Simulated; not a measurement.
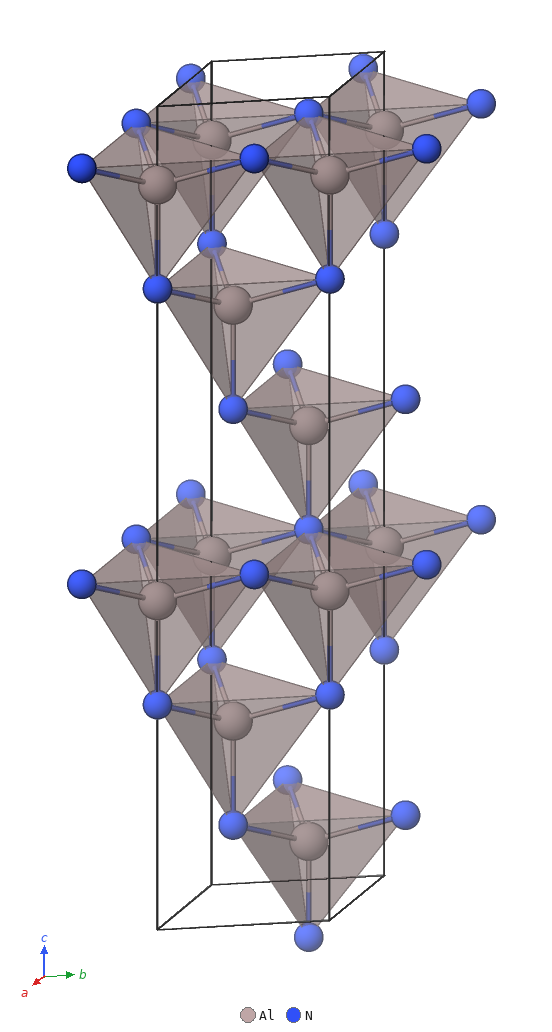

View slightly off an axis, drawn as a polyhedral model. The conventional unit cell is outlined; an atom on or near a face, edge or corner is repeated at each equivalent position. A few atoms beyond the faces are included.

AlN, space group P3m1 (No. 156), a = 3.09 Å, b = 3.09 Å, c = 14.98 Å, α = 90.00°, β = 90.00°, γ = 120.00°.

All computed values are from the program, DFT r2SCAN, scalar-relativistic, plane waves, PAW. Settings: plane waves up to 500 eV, k-points about 0.29 Å⁻¹ apart, Gaussian smearing of 0.05 eV, no spin polarisation.

Q: Metal, semiconductor or insulator?

A: An insulator at this level, with a gap of 3.74 eV on the k-mesh (the true edges may lie between mesh points, so the gap can be somewhat smaller).

Q: What pressure does the calculation give for this cell?

A: The computed pressure is 3.0 GPa (compressed: it would expand).

The cell started as a structure listed in the Materials Project. The crystal was then opened or pressed together across a cut. A calculation with the program used it as input.

At this level of theory the run's own cell isn't at rest (forces up to 3.1 eV/Å), so its distances can differ from those at equilibrium, the more so the softer the solid.

Timing: the r2SCAN single point behind this (12 atoms in its input) took 3.8 s (wall time) on 2 threads of AMD EPYC 9R45 (Zen 5), with a peak memory of 0.68 GiB. Launch command: `dft run input.yaml --threads 2 --pin off --max-ram 5120MiB --backend cpu --events-out ev --progress --plain --runs-dir out`. The host was shared with other jobs. The program was a development build.
